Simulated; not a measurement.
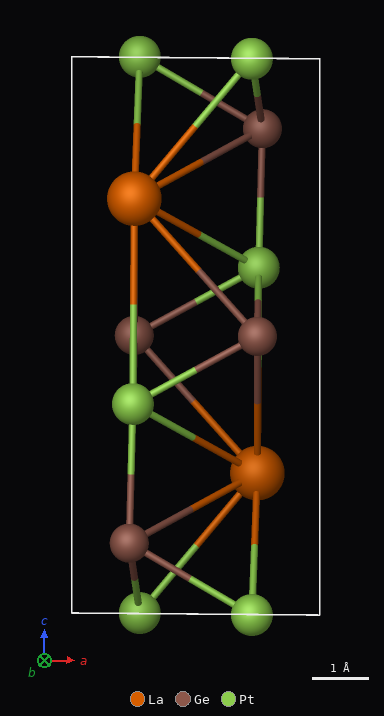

This ball-and-stick model is shown along the b axis. One conventional unit cell is outlined, and atoms on its boundary appear in each equivalent place.

The cell is given by a = 4.46 Å, b = 4.45 Å, c = 10.01 Å, α = 90.00°, β = 90.48°, γ = 90.00°.

Bonding distances used: Ge–La up to 4.21 Å, Ge–Pt up to 3.19 Å, La–Pt up to 3.78 Å (cut-off distances).

Find the formula by counting the atoms in the cell.

Answer. LaGe2Pt2. The cell holds 2 La, 4 Ge, 4 Pt, counting shared atoms by their share.

How far does the bonding extend?

Answer. The bonds build a three-dimensional framework.

The cell started as a structure based on an entry of the Materials Project, with elements exchanged, so it need not be a known form of the compound. What is shown is the relaxed result from DFT PBE, scalar-relativistic, plane waves, PAW.

Time and hardware: the PBE cell relaxation behind this (10 atoms in its input) took 1.8 min of wall time on 8 threads of Arm Neoverse V2, with a peak memory of 1.8 GiB. The host was shared, so the time is rough. The program was a development build.
